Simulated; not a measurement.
```
CELL_PARAMETERS angstrom
3.18504 0.00000 0.00000
-1.59252 2.75832 0.00000
0.00000 0.00000 21.88159
ATOMIC_POSITIONS crystal
W 0.00000 0.00000 0.15839
W 0.33333 0.66667 0.44347
Se 0.00000 0.00000 0.52067
Se 0.00000 0.00000 0.36613
S 0.33333 0.66667 0.08808
S 0.33333 0.66667 0.22886
```

Space group P3m1; a cell that goes back to a database of computed crystals (as listed there, or changed since), not necessarily the ambient phase.

These are results of DFT LDA, scalar-relativistic, plane waves, PAW, not measurements.

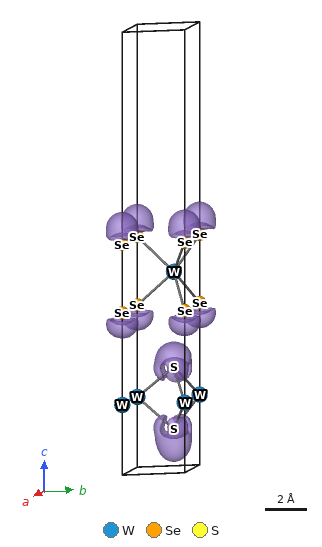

WSeS. Isosurface of the ELF at 0.8 (purple), seen slightly off an axis. Only the valence region is drawn (cores and ρ < 0.01 e/Å³ removed). Sticks mark near contacts.

What do the ELF domains correspond to?

Answer. At this value the surface marks out two lobes on Se, pointing away from the bonds (lone pairs) and two regions wrapped around S (the valence shell of each), counted in one cell of 6 atoms. Regions shared between cells count once.

Values along some short contacts:
W–S (2.40 Å): the ELF peaks at about 0.85 in the valence shell of S, 0.8 Å from its nucleus, and is about 0.50 at the midpoint. W–Se (2.50 Å): the ELF is about 0.50 at the midpoint.

Does the calculation make it a metal, or give it a gap?

Answer. It is gapped, with a Kohn–Sham gap of 1.1 eV at the computed k-points, an upper bound to the gap of this method.

Time and hardware: the LDA cell relaxation behind this (6 atoms in its input) took 92 s of wall time on 2 threads of Intel Xeon 6975P-C (Granite Rapids), with a peak memory of 0.68 GiB. The command was `dft run input.yaml --threads 2 --pin off --max-ram 6144MiB --backend cpu --events-out ev --progress --plain --runs-dir out`. The host was shared with other jobs. The program was a development build.
